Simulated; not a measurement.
# What a change does: single-point calculation on Ta2N

System: Ta2N (9 atoms in the cell, total charge +0.5).
Method of run A: DFT PBE, scalar-relativistic, plane waves, PAW, no spin polarisation.

The structure derives from a Materials Project entry. Text and figures count atoms from 1; the logs count them from 0 in places.

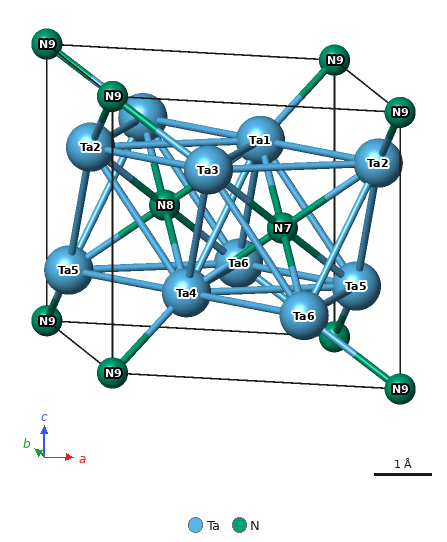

Fig. 1: The structure as given in the input (ball-and-stick view of the cell of the calculation, seen slightly off an axis; atoms are numbered from 1 in the order of the input). Near neighbours in the crystal (not all of them lie inside the picture): Ta has 3 N at 2.15 to 2.16 Å and 12 Ta at 3.00 to 3.07 Å; N has 6 Ta at 2.15 to 2.16 Å.

### Input, run A
```yaml
crystal:
  lattice:
    - [5.2965720514, 0.0, 0.0]
    - [-2.6482860257, 4.5869659495, 0.0]
    - [0.0, 0.0, 4.9391825701]
  atoms:
    - { symbol: Ta, position: [0.66636167, 0.66636167, 0.75361826] }
    - { symbol: Ta, position: [0.0, 0.33363833, 0.75361826] }
    - { symbol: Ta, position: [0.33363833, 0.0, 0.75361826] }
    - { symbol: Ta, position: [0.33363833, 0.33363833, 0.24638174] }
    - { symbol: Ta, position: [0.0, 0.66636167, 0.24638174] }
    - { symbol: Ta, position: [0.66636167, 0.0, 0.24638174] }
    - { symbol: "N", position: [0.66666667, 0.33333333, 0.5] }
    - { symbol: "N", position: [0.33333333, 0.66666667, 0.5] }
    - { symbol: "N", position: [0.0, 0.0, 0.0] }
total_charge: 0.5
basis:
  ecutwfc: 420
  fft_grid_basis: typed
kpoints:
  mp_grid: { grid: [6, 6, 6] }
hamiltonian:
  xc: pbe
scf:
  occupations: { method: gaussian, width: 0.05 }
output:
  forces: true
  stress: true
  eigenvalues: true
  bader: true
  write_density: true
  volumetric_format: npy
```

Launched with:
```bash
dft run input.yaml --threads 2 --pin off --max-ram 4096MiB --backend cpu --events-out ev --progress --plain --runs-dir out
```

Hardware: 2 threads of Arm Neoverse V1, 24 GiB of memory available, shared host.

### Output, shortened to warnings, some set-up lines, iterations and results (run A)
```
Basis set: ecut = 420 eV, 2351 PW (Γ), exchange–correlation on 72×72×72 points (8 copies of the dense FFT grid, shifted against one another)
Symmetry: 12 space group operations
k-points: 34 of 216
Initial density: superposition of atomic densities (neutral atoms scaled as one to the charged cell's electrons: chi_scale 0, normalization atom), corrected by the library's trained network
[...]
SCF iter   1: F=—  HF=-60763.703019 eV  |F-HF|=—  |Δ(HF+E_count)|=         —  Δρ=1.13e-2  dr2=1.96e-1  ethr=1.77e-3  ⟨swp⟩=6.6  Hψ=7593  notcnv=0  defer=5
SCF iter   2: F=—  HF=-60763.659081 eV  |F-HF|=—  |Δ(HF+E_count)|=   4.39e-2  Δρ=5.83e-3  dr2=5.83e-2  ethr=2.12e-4  ⟨swp⟩=2.5  Hψ=3011  notcnv=0  defer=110
SCF iter   3: F=—  HF=-60763.641057 eV  |F-HF|=—  |Δ(HF+E_count)|=   1.80e-2  Δρ=1.79e-3  dr2=7.63e-3  ethr=6.30e-5  ⟨swp⟩=3.0  Hψ=3414  notcnv=0  defer=110
SCF iter   4: F=—  HF=-60763.639124 eV  |F-HF|=—  |Δ(HF+E_count)|=   1.93e-3  Δρ=5.45e-4  dr2=4.24e-4  ethr=8.25e-6  ⟨swp⟩=2.0  Hψ=2536  notcnv=0  defer=110
SCF iter   5: F=—  HF=-60763.639007 eV  |F-HF|=—  |Δ(HF+E_count)|=   1.18e-4  Δρ=9.52e-5  dr2=1.09e-5  ethr=4.58e-7  ⟨swp⟩=2.0  Hψ=2436  notcnv=0  defer=110
SCF iter   6: F=—  HF=-60763.639042 eV  |F-HF|=—  |Δ(HF+E_count)|=   3.52e-5  Δρ=4.56e-5  dr2=2.38e-6  ethr=1.18e-8  ⟨swp⟩=2.0  Hψ=2556  notcnv=0  defer=110
SCF iter   7: F=—  HF=-60763.639041 eV  |F-HF|=—  |Δ(HF+E_count)|=   4.02e-7  Δρ=1.20e-5  dr2=1.63e-7  ethr=2.58e-9  ⟨swp⟩=2.0  Hψ=2511  notcnv=0  defer=110
SCF iter   8: F=-60763.639041 eV  HF=-60763.639041 eV  |F-HF|=2.16e-9  |Δ(HF+E_count)|=   2.73e-8  Δρ=2.09e-6  dr2=5.07e-9  ethr=1.08e-10  ⟨swp⟩=11.2  Hψ=7546  notcnv=0
SCF 1 converged in 8 iterations: F = -60763.639041 eV  dr2 = 5.07e-9
SCF converged after 8 iterations
Free energy (F): -60763.639041 eV
Harris-Foulkes:  -60763.639041 eV  (|F-HF|=2.16e-9)
Internal energy: -60763.634433 eV  (E = F + TS)
E sigma→0 (E₀):  -60763.636737 eV
Entropy (-TS):   -0.004608 eV (-0.512 meV/atom)
Fermi energy:    19.708142 eV
--- Per-component energies (eV) ---
  E_band       = -511.882508
  E_kinetic    = 2586.148788
  E_local      = -3641.673788  (includes V_loc(G=0)·N_el)
  E_nonlocal   = 220.114770
  E_hartree    = 1256.156082
  E_xc         = -1490.129055
  E_vxc        = -1452.687067  (∫ρ·V_xc dr)
  E_paw        = -50761.520837  (= ΣΔE_a)
  E_vpaw       = -736.098342  (= ΣTr[D̂ρ^β])
  E_aug_tail   = 0.001265  (compensation charges beyond the density's cutoff)
  E_ewald      = -8932.731658
  E_smearing   = -0.004608  (= −TS)
  E_closure    = -0.000000  (closes the sum)
  E_deformation_potential = 13.687368  (in the stress; not in F)
  Σ components = -60763.639041   (vs F -60763.639041, Δ=0.00e0)
--- Forces (eV/Å), atoms counted from 1 ---
  atom   1  Ta    -0.04591519    -0.07952744    -0.03408655
  atom   2  Ta    -0.04591519     0.07952744    -0.03408655
  atom   3  Ta     0.09183038    -0.00000000    -0.03408655
  atom   4  Ta     0.04591519     0.07952744     0.03408655
  atom   5  Ta     0.04591519    -0.07952744     0.03408655
  atom   6  Ta    -0.09183038     0.00000000     0.03408655
  atom   7  N      0.00000000     0.00000000    -0.00000000
  atom   8  N      0.00000000    -0.00000000     0.00000000
  atom   9  N      0.00000000    -0.00000000     0.00000000
  max |Σ_I F_I| component: 8.10e-18 eV/Å
--- Stress (GPa, compression-positive) ---
        6.673239      -0.000000      -0.000000
       -0.000000       6.673239      -0.000000
       -0.000000       0.000000       6.410004
  P = ⅓ Tr σ = 6.5855 GPa (65.855 kbar)
--- Bader charges: 9 sites ---
  site symbol  charge [e]  shift [e]
     0     Ta      0.9777     0.0002
     1     Ta      0.9777     0.0002
     2     Ta      0.9777     0.0002
     3     Ta      0.9777     0.0002
     4     Ta      0.9777     0.0002
     5     Ta      0.9777     0.0002
     6      N     -1.7804     0.0005
     7      N     -1.7804     0.0005
     8      N     -1.8056     0.0001
  estimated error of the sums over rays = 7.8e-4 e
```

For run B the input was changed thus:
```diff
-total_charge: 0.5
+  elf: true
```

How does run B compare with run A?

The total energies belong to different systems, so their difference says nothing on which is more stable or more accurate. The pressure goes from 6.59 to 2.81 GPa. A charged cell is computed with a uniform neutralising background, so its energy and pressure depend on the cell and aren't those of a real crystal. The SCF takes 7 iterations against 8.

### Output, shortened to warnings, some set-up lines, iterations and results (run B)
```
Basis set: ecut = 420 eV, 2351 PW (Γ), exchange–correlation on 72×72×72 points (8 copies of the dense FFT grid, shifted against one another)
Symmetry: 12 space group operations
k-points: 34 of 216
Initial density: superposition of atomic densities (neutral atoms: chi_scale 0, normalization atom), corrected by the library's trained network
[...]
SCF iter   1: F=—  HF=-60753.761516 eV  |F-HF|=—  |Δ(HF+E_count)|=         —  Δρ=6.46e-3  dr2=4.94e-2  ethr=1.77e-3  ⟨swp⟩=6.6  Hψ=7654  notcnv=0  defer=5
SCF iter   2: F=—  HF=-60753.756323 eV  |F-HF|=—  |Δ(HF+E_count)|=   5.19e-3  Δρ=3.66e-3  dr2=1.66e-2  ethr=5.31e-5  ⟨swp⟩=1.9  Hψ=2416  notcnv=0  defer=17
SCF iter   3: F=—  HF=-60753.754544 eV  |F-HF|=—  |Δ(HF+E_count)|=   1.78e-3  Δρ=1.18e-3  dr2=2.62e-3  ethr=1.78e-5  ⟨swp⟩=2.0  Hψ=2125  notcnv=0  defer=17
SCF iter   4: F=—  HF=-60753.753991 eV  |F-HF|=—  |Δ(HF+E_count)|=   5.53e-4  Δρ=3.19e-4  dr2=1.16e-4  ethr=2.82e-6  ⟨swp⟩=2.0  Hψ=2560  notcnv=0  defer=17
SCF iter   5: F=—  HF=-60753.753977 eV  |F-HF|=—  |Δ(HF+E_count)|=   1.43e-5  Δρ=7.22e-5  dr2=5.16e-6  ethr=1.25e-7  ⟨swp⟩=2.0  Hψ=2545  notcnv=0  defer=17
SCF iter   6: F=—  HF=-60753.754015 eV  |F-HF|=—  |Δ(HF+E_count)|=   3.75e-5  Δρ=1.68e-5  dr2=3.41e-7  ethr=5.54e-9  ⟨swp⟩=2.0  Hψ=2547  notcnv=0  defer=17
SCF iter   7: F=-60753.754014 eV  HF=-60753.754015 eV  |F-HF|=7.93e-8  |Δ(HF+E_count)|=   3.46e-8  Δρ=9.25e-6  dr2=9.76e-8  ethr=1.08e-10  ⟨swp⟩=11.5  Hψ=7874  notcnv=0
SCF 1 converged in 7 iterations: F = -60753.754014 eV  dr2 = 9.76e-8
SCF converged after 7 iterations
Free energy (F): -60753.754014 eV
Harris-Foulkes:  -60753.754015 eV  (|F-HF|=7.93e-8)
Internal energy: -60753.749938 eV  (E = F + TS)
E sigma→0 (E₀):  -60753.751976 eV
Entropy (-TS):   -0.004076 eV (-0.453 meV/atom)
Fermi energy:    19.839350 eV
--- Per-component energies (eV) ---
  E_band       = -501.890569
  E_kinetic    = 2599.358868
  E_local      = -3641.653567  (includes V_loc(G=0)·N_el)
  E_nonlocal   = 222.374320
  E_hartree    = 1258.290267
  E_xc         = -1496.226733
  E_vxc        = -1460.604016  (∫ρ·V_xc dr)
  E_paw        = -50763.162703  (= ΣΔE_a)
  E_vpaw       = -737.946897  (= ΣTr[D̂ρ^β])
  E_aug_tail   = 0.001268  (compensation charges beyond the density's cutoff)
  E_ewald      = -8932.731658
  E_smearing   = -0.004076  (= −TS)
  E_closure    = 0.000000  (closes the sum)
  Σ components = -60753.754014   (vs F -60753.754014, Δ=0.00e0)
--- Forces (eV/Å), atoms counted from 1 ---
  atom   1  Ta     0.00818900     0.01418377    -0.08628745
  atom   2  Ta     0.00818900    -0.01418377    -0.08628745
  atom   3  Ta    -0.01637800    -0.00000000    -0.08628745
  atom   4  Ta    -0.00818900    -0.01418377     0.08628745
  atom   5  Ta    -0.00818900     0.01418377     0.08628745
  atom   6  Ta     0.01637800     0.00000000     0.08628745
  atom   7  N      0.00000000     0.00000000    -0.00000000
  atom   8  N      0.00000000    -0.00000000     0.00000000
  atom   9  N      0.00000000    -0.00000000     0.00000000
  max |Σ_I F_I| component: 4.16e-17 eV/Å
--- Stress (GPa, compression-positive) ---
        2.508844      -0.000000      -0.000000
        0.000000       2.508844       0.000000
       -0.000000       0.000000       3.401909
  P = ⅓ Tr σ = 2.8065 GPa (28.065 kbar)
--- Bader charges: 9 sites ---
  site symbol  charge [e]  shift [e]
     0     Ta      0.9009     0.0002
     1     Ta      0.9008     0.0002
     2     Ta      0.9009     0.0002
     3     Ta      0.9008     0.0002
     4     Ta      0.9009     0.0002
     5     Ta      0.9009     0.0002
     6      N     -1.7952     0.0005
     7      N     -1.7952     0.0005
     8      N     -1.8148     0.0002
  estimated error of the sums over rays = 7.7e-4 e
```

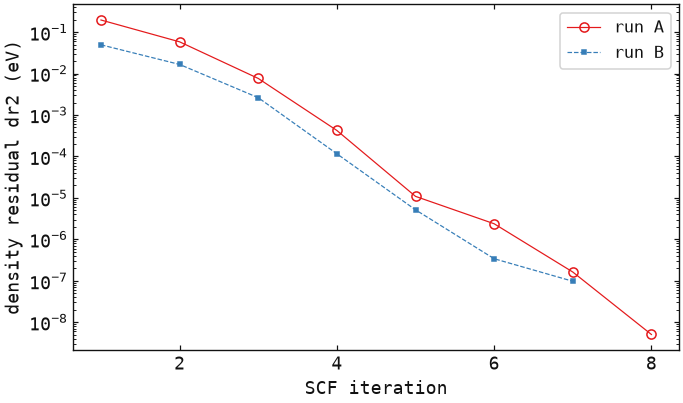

Fig. 2: Convergence of the two runs: density residual dr2 against the SCF iteration. Run A takes 8 iterations in all, and run B takes 7.

### The two runs side by side

```tsv
quantity	run A	run B
outcome	converged	converged
free energy per atom (eV)	−6751.5154	−6750.4171
energy per atom, smearing taken to zero (eV)	−6751.5152	−6750.4169
gap on the mesh (eV)	0.00	0.00
pressure (GPa)	6.59	2.81
largest force (eV/Å)	0.098	0.088
SCF iterations	8	7
irreducible k-points	34	34
plane waves at Γ	2351	2351
wall time (shared host)	75 s	75 s
```

For both runs: Spin–orbit coupling is left out, which matters for Ta. For run B: The cell holds an odd number of electrons but the run has no spin polarisation.
